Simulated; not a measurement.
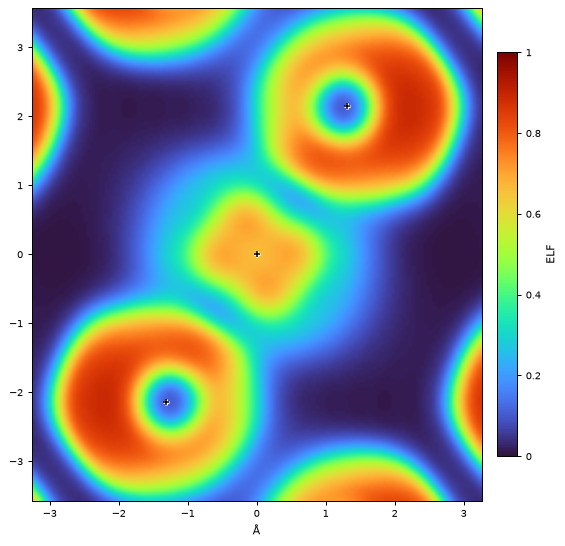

The ELF on a plane through atoms (crosses mark nuclei in the plane).

The calculation used DFT, PBE, plane-wave PAW, default files, scalar-relativistic, frozen cores.

Candidates:
A. PtSe₂, a = 3.72 Å, b = 3.72 Å, c = 5.82 Å, α = 90.00°, β = 90.00°, γ = 120.00°. Space group P-3m1; a structure from a database of computed crystals, not necessarily the ambient phase; computed pressure about 2 GPa in this cell.
B. Al₂O₃, a = 4.81 Å, b = 4.81 Å, c = 13.12 Å, α = 90.00°, β = 90.00°, γ = 120.00°. Space group R-3c; a structure from a database of computed crystals, not necessarily the ambient phase.
C. Li₂HfF₆, a = 4.97 Å, b = 4.97 Å, c = 4.64 Å, α = 90.00°, β = 90.00°, γ = 120.00°. Space group P-31m; computed pressure about 3 GPa in this cell.

**Which system is this?**

Candidate A: PtSe₂ on the (110) plane of the conventional cell, which holds Pt and Se. Pt–Se (2.52 Å): the ELF is about 0.50 at the midpoint.

Timing: 3 timed runs behind this (inputs of 3 to 10 atoms) took 6.5 to 26 s of wall time each, on 1 to 4 threads of AMD EPYC (Zen 3) or Intel Xeon Platinum 8375C (Ice Lake). The hosts were shared, so the times are rough. The program was a development build.
